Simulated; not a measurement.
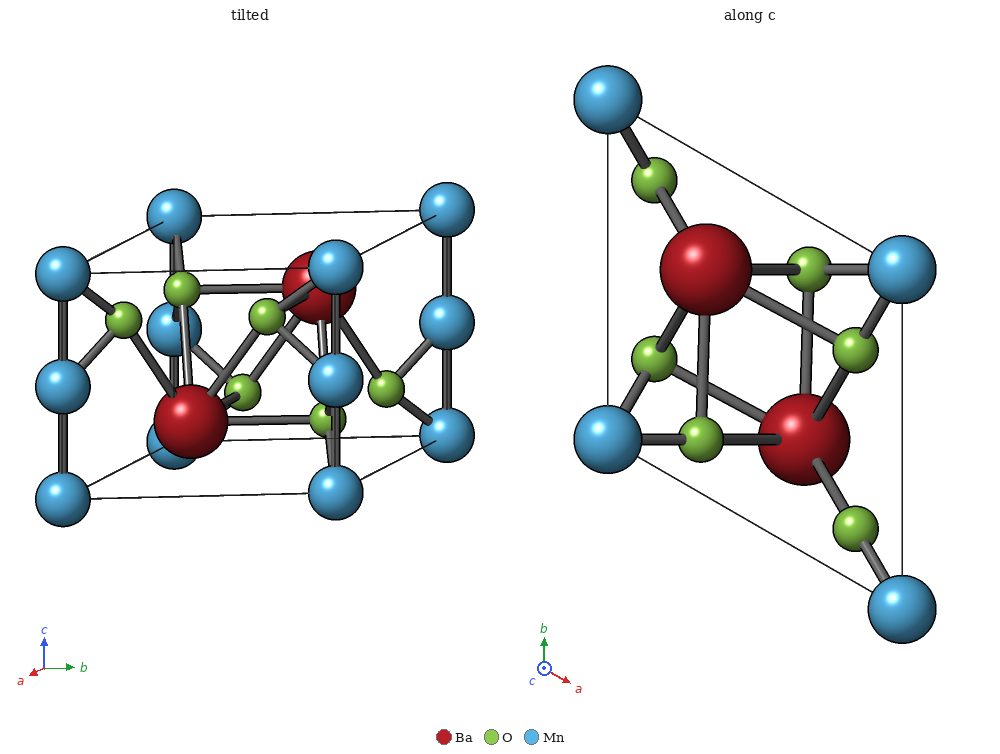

Drawn in the ball-and-stick manner and seen slightly off an axis and along the c axis. The conventional unit cell is outlined; an atom on or near a face, edge or corner is repeated at each equivalent position. Cell: a = 5.71 Å, b = 5.71 Å, c = 4.82 Å, α = 90.00°, β = 90.00°, γ = 120.00°.

Where the cell comes from: a structure as deposited in the Crystallography Open Database, scaled to 100.7 % of the listed volume. No relaxation was applied. An electronic-structure calculation with the program was run on it.

Q: Describe the arrangement of the atoms.

A: Formula: BaMnO3. Space group: P6_3/mmc (No. 194). Lattice: primitive hexagonal. The cell holds 10 atoms (2 Ba, 2 Mn, 6 O), Z = 2. Each Ba is bonded to twelve O in an anticuboctahedral arrangement at about 2.9 to 3.0 Å. O is coordinated by four Ba and two Mn in a distorted octahedral arrangement (about 2.9 to 3.0 Å to Ba, 2.0 Å to Mn). The neighbours of Mn are six O and two Mn (about 2.0 Å to O, 2.4 Å to Mn). With all bonds counted the structure is a three-dimensional framework. Leaving out the bonds to Ba, what remains is MnO3 chains along [001].

Results below were computed with DFT, PAW plane waves, r2SCAN; the settings were a cutoff energy of 500 eV, a 7×7×7 k-point mesh, Fermi-Dirac smearing of 0.1 eV, no spin polarisation (a spin-restricted run, not always the ground state).

Q: What is the electronic character?

A: No gap: in this calculation bands cross the Fermi level.

Q: State the Bader charges by element.

A: Ba +1.65 e; Mn +1.68 e; O -1.11 e.

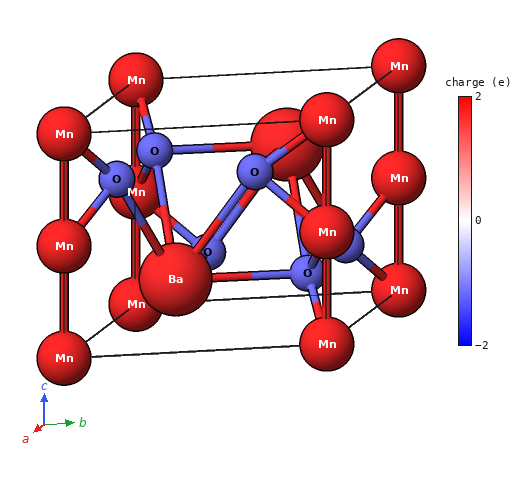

The atoms coloured by those charges. The run's cell of 10 atoms is drawn.

Q: Is the structure relaxed at this level of theory?

A: No. The largest force is 2.49 eV/Å, on O. The pressure is -12.4 GPa, so the cell would contract.

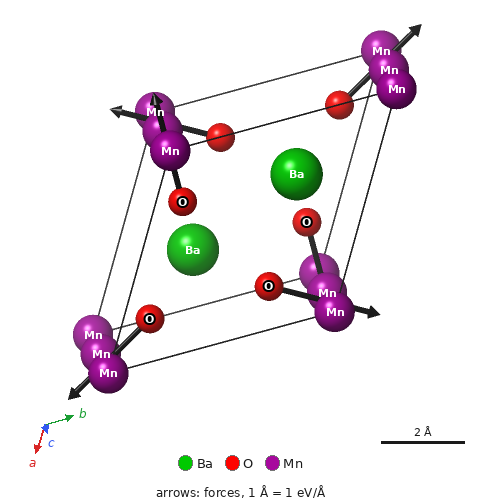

The forces as arrows. The run's cell of 10 atoms is drawn.

Cost: the run behind this (10 atoms in its input) took 91 s (wall time) on one thread (processor not recorded). The program was a development build.
